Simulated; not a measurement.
**Ga16CN15 (cell charge +1, with a compensating background) (cell with a defect): density, localisation and related maps**

Input file:

```
crystal:
  lattice:
    - [4.5484769843, 4.5484769843, -4.5484769843]
    - [-4.5484769843, -4.5484769843, -4.5484769843]
    - [-4.5484769843, 4.5484769843, 4.5484769843]
  atoms:
    - { symbol: Ga, position: [0.25, 0.0, 0.7503092597] }
    - { symbol: Ga, position: [0.4988579209, 0.7500961954, 0.7500961954] }
    - { symbol: Ga, position: [0.7512382746, 0.5012382746, 0.7511420791] }
    - { symbol: Ga, position: [0.7487617254, 0.0, 0.2499038046] }
    - { symbol: Ga, position: [0.0003092597, 1.0, 0.0] }
    - { symbol: Ga, position: [0.25, 0.7503092597, 0.0] }
    - { symbol: Ga, position: [0.4999038046, 0.4987617254, 0.0] }
    - { symbol: Ga, position: [0.7487617254, 0.2499038046, 0.0] }
    - { symbol: Ga, position: [9.61954e-05, 0.2488579209, 0.7500961954] }
    - { symbol: Ga, position: [0.4999038046, 0.0, 0.4987617254] }
    - { symbol: Ga, position: [0.7512382746, 0.7511420791, 0.5012382746] }
    - { symbol: Ga, position: [9.61954e-05, 0.7500961954, 0.2488579209] }
    - { symbol: Ga, position: [0.25, 0.4987617254, 0.2499038046] }
    - { symbol: Ga, position: [0.4996907403, 0.2496907403, 0.2496907403] }
    - { symbol: Ga, position: [0.0011420791, 0.5012382746, 0.5012382746] }
    - { symbol: Ga, position: [0.25, 0.2499038046, 0.4987617254] }
    - { symbol: C, position: [0.25, 0.0, 0.0] }
    - { symbol: "N", position: [0.501083525, 0.7483365629, 0.0] }
    - { symbol: "N", position: [0.75, 0.5, 0.0] }
    - { symbol: "N", position: [0.75, 0.0, 0.5] }
    - { symbol: "N", position: [-0.0016634371, 0.0, 0.251083525] }
    - { symbol: "N", position: [0.25, 0.7483365629, 0.251083525] }
    - { symbol: "N", position: [0.5016634371, 0.5027469621, 0.2516634371] }
    - { symbol: "N", position: [0.7527469621, 0.2516634371, 0.2516634371] }
    - { symbol: "N", position: [-0.0016634371, 0.251083525, 0.0] }
    - { symbol: "N", position: [0.501083525, 0.0, 0.7483365629] }
    - { symbol: "N", position: [0.7472530379, 0.748916475, 0.748916475] }
    - { symbol: "N", position: [-0.001083525, 0.748916475, 0.4972530379] }
    - { symbol: "N", position: [0.25, 0.5, 0.5] }
    - { symbol: "N", position: [0.5016634371, 0.2516634371, 0.5027469621] }
    - { symbol: "N", position: [-0.001083525, 0.4972530379, 0.748916475] }
    - { symbol: "N", position: [0.25, 0.251083525, 0.7483365629] }
  host:
    lattice:
      - [0.0, 2.2742384922, 2.2742384922]
      - [2.2742384922, 0.0, 2.2742384922]
      - [2.2742384922, 2.2742384922, 0.0]
    atoms:
      - { symbol: Ga, position: [0.0, 0.0, 0.0] }
      - { symbol: "N", position: [0.75, 0.75, 0.75] }
total_charge: 1
basis:
  ecutwfc: 420
  xc_grid: 2
kpoints:
  mp_grid: { grid: [2, 2, 2], shift: [0.0, 0.0, 0.0] }
hamiltonian:
  xc: pbe
scf:
  occupations: { method: gaussian, width: 0.01 }
output:
  forces: true
  stress: false
  eigenvalues: true
  charged_corrections:
    defect_position: [0.25, 0.0, 0.0]
    epsilon: [[10.9988, 0.0, 0.0], [0.0, 10.9988, 0.0], [0.0, 0.0, 10.9988]]
  write_density: true
  write_potential: true
  elf: true
  volumetric_format: npy
relax:
  adjacent_minimum: "off"
  f_tol: 0.025
  max_steps: 45
```

Launched as:

```sh
dft run input.yaml --threads 4 --pin off --max-ram 8192MiB --backend cpu --events-out ev --progress --plain --runs-dir out
```

The fields are those of the relaxed geometry.

Method: DFT PBE, scalar-relativistic, plane waves, PAW.

The density is the valence pseudo-density of a PAW calculation; it isn't the true density close to the nuclei.

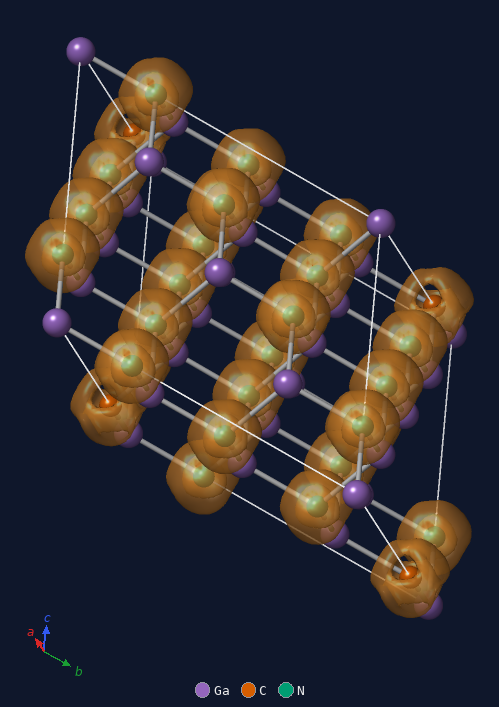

Figure 1. Isosurface of the ELF at 0.75 (orange), seen at an oblique angle. Only the valence region is drawn (cores and ρ < 0.01 e/Å³ removed). Sticks mark near contacts.

**Where are the electrons localised?**

At this value the surface marks out one region wrapped around C (its valence shell) and 15 regions wrapped around N (the valence shell of each), counted in one cell of 32 atoms. Regions shared between cells count once. Along the contacts the grid gives the following. Ga–N (1.96 Å): the ELF peaks at about 0.85 in the valence shell of N, 0.7 Å from its nucleus, and is about 0.50 at the midpoint. Ga–C (1.99 Å): the ELF peaks at about 0.85 in the valence shell of C, 0.7 Å from its nucleus, and is about 0.55 at the midpoint.

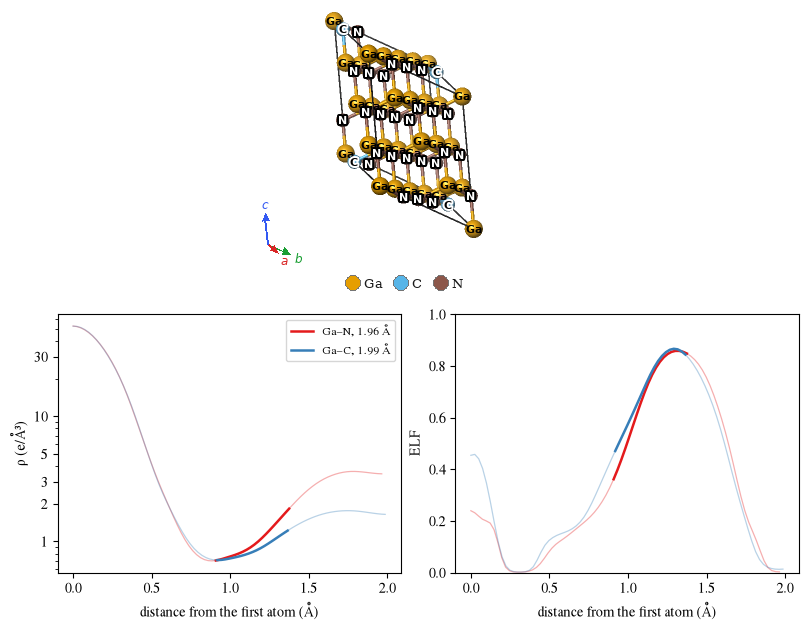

Figure 2. Valence electron density and electron localisation function along straight lines between neighbouring atoms. Thin, pale parts lie inside the atomic spheres. The structure is drawn too.

**Compare the contacts.**

Ga–N (1.96 Å): the density is about 0.75 e/Å³ at the midpoint; the ELF peaks at about 0.85 in the valence shell of N, 0.7 Å from its nucleus, and is about 0.50 at the midpoint.
Ga–C (1.99 Å): ρ at the midpoint is about 0.73 e/Å³; the ELF peaks at about 0.85 in the valence shell of C, 0.7 Å from its nucleus, and is about 0.55 at the midpoint.

**Does the calculation give a band gap?**

It has no gap at the Fermi level in this calculation.

Timing: the PBE relaxation behind this (32 atoms in its input) took 33 s of wall time on 4 threads of Arm Neoverse N1, with a peak memory of 1.2 GiB. The machine was shared, so the time is rough. The program was a development build.
